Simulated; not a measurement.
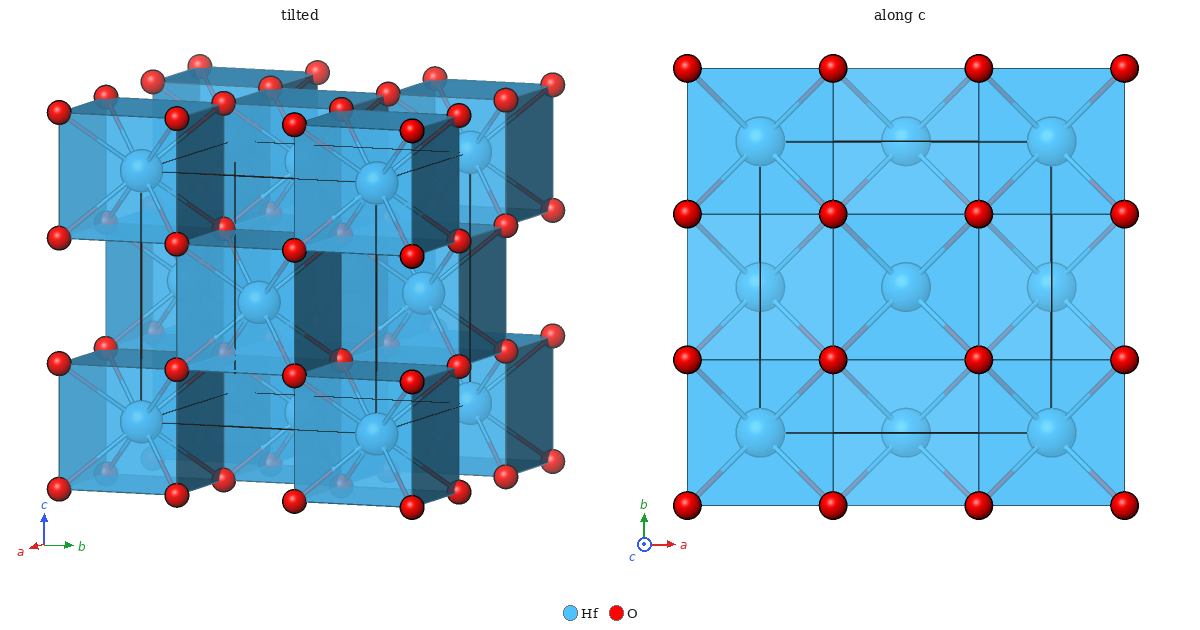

An orthographic polyhedral view of the structure, slightly off an axis and along the c axis. Lines trace the edges of the conventional unit cell. Some neighbours outside the box are added. Cell: a = 5.10 Å, b = 5.10 Å, c = 5.10 Å, α = 90.00°, β = 90.00°, γ = 90.00°.

Starting structure: a structure as deposited in the Crystallography Open Database. Earlier steps of the study may have refined or changed the cell and positions. It went into a calculation with the program.

Q: Summary of the structure:

A: It has the composition HfO₂. It takes space group Fm-3m (No. 225) on a face-centred cubic lattice. The arrangement is known as fluorite (CaF₂ type). In the cell are 4 Hf, 8 O, which makes 4 formula units. The polyhedra are HfO8 cubes; they share edges. Hf bonds to eight O in a cubic arrangement at about 2.2 Å. Each O has four Hf in a tetrahedral arrangement at about 2.2 Å. Some metal-metal contacts may not be counted.

All computed values are from the program, DFT PBE, scalar-relativistic, plane waves, PAW. Settings: plane-wave cutoff 420 eV, k-points about 0.27 Å⁻¹ apart, Gaussian smearing of 0.02 eV, no spin polarisation.

Q: Metal or not?

A: An insulator at this level, with a gap of 3.75 eV, direct.

Q: What are the atomic charges by Bader's partition?

A: Hf +2.69 e; O -1.34 e.

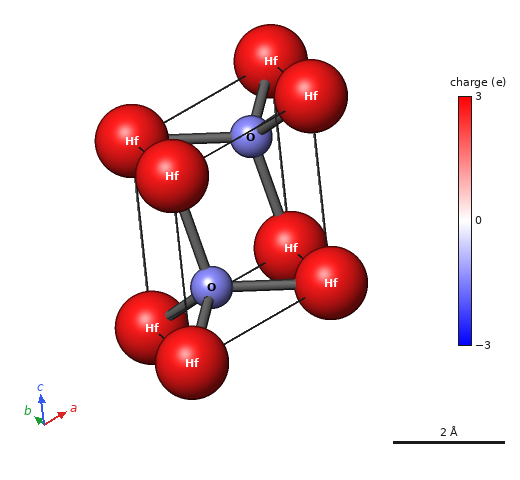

The atoms coloured by those charges. The run's cell of 3 atoms is drawn, so axes and origin can differ from the first picture.

Q: Is this an equilibrium geometry for the method given?

A: Yes. All forces vanish to within 0.01 eV/Å. The pressure is 0.0 GPa, close to zero.

A run of the PBE single point behind this (3 atoms in its input) took 13 s on one thread of Intel Xeon 6975P-C (Granite Rapids), with a peak memory of 0.38 GiB. The command was `dft run input.yaml --threads 1 --pin off --max-ram 2560MiB --backend cpu --events-out ev --progress --plain --runs-dir out`. The host was shared, so the time is rough. The program was a development build.
